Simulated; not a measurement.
Take the following structure.

```xyz
5
Lattice="4.0685 0.0000 0.0000 0.0000 4.0685 0.0000 0.0000 0.0000 4.0685" Properties=species:S:1:pos:R:3 pbc="T T T"
Ba    2.0342    2.0342    2.0342
Ti    0.0000    0.0000    0.0000
O     2.0342    0.0000    0.0000
O     0.0000    2.0342    0.0000
O     0.0000    0.0000    2.0342
```

> Give a crystallographic description of this input.

Its composition is BaTiO3. Space group: Pm-3m (No. 221). Lattice: primitive cubic. Type of structure: cubic perovskite. Cell content 1 Ba, 1 Ti, 3 O; Z = 1. The polyhedra are TiO6 octahedra; they share corners. Each Ba has twelve O in a cuboctahedral arrangement at 2.88 Å. The coordination shell of Ti holds six O in an octahedral arrangement at 2.03 Å. O sits among four Ba and two Ti in a distorted octahedral arrangement (2.88 Å to Ba, 2.03 Å to Ti). The bonds build a three-dimensional framework.

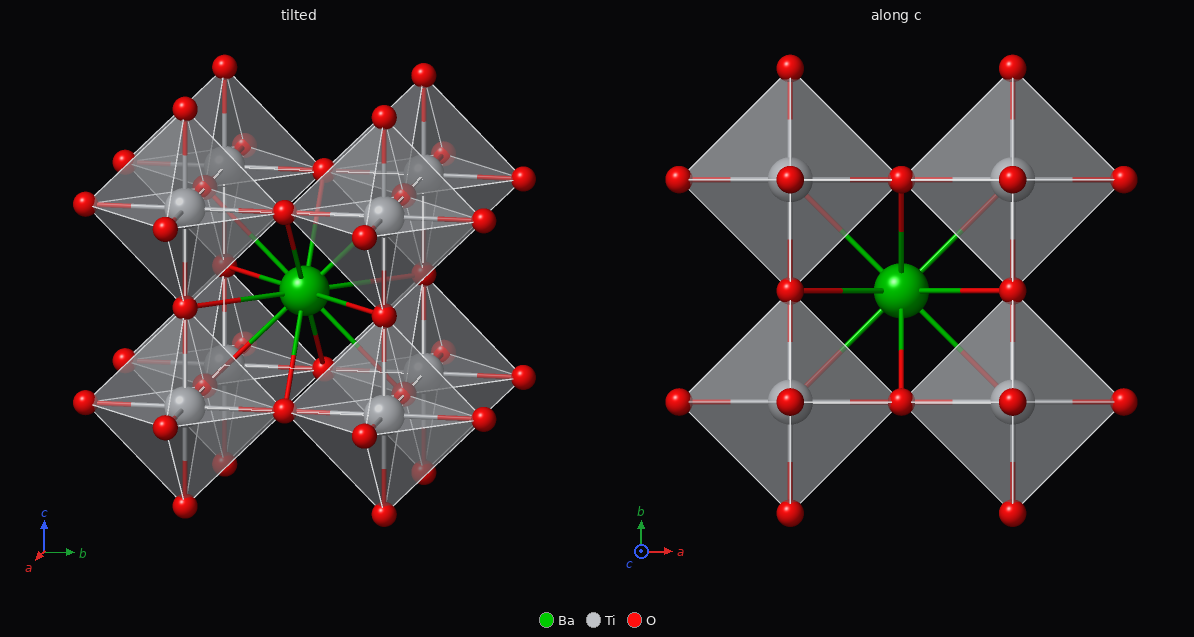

We look at a polyhedral model of the crystal slightly off an axis and along the c axis. The conventional unit cell is outlined; an atom on or near a face, edge or corner is repeated at each equivalent position. Some atoms of the next cells are drawn as well. Colours: barium green, titanium light grey, oxygen red.

The model is a structure as deposited in the Crystallography Open Database, scaled to 104.8 % of the listed volume; its atoms and cell weren't optimised. A calculation with the program used it as input.

At this level of theory the cell isn't at rest (stretched, at -9 GPa), so its distances can differ from those at equilibrium, the more so the softer the solid.

The run behind this (10 atoms in its input) took 51 s on one thread (processor not recorded). The program was a development build.
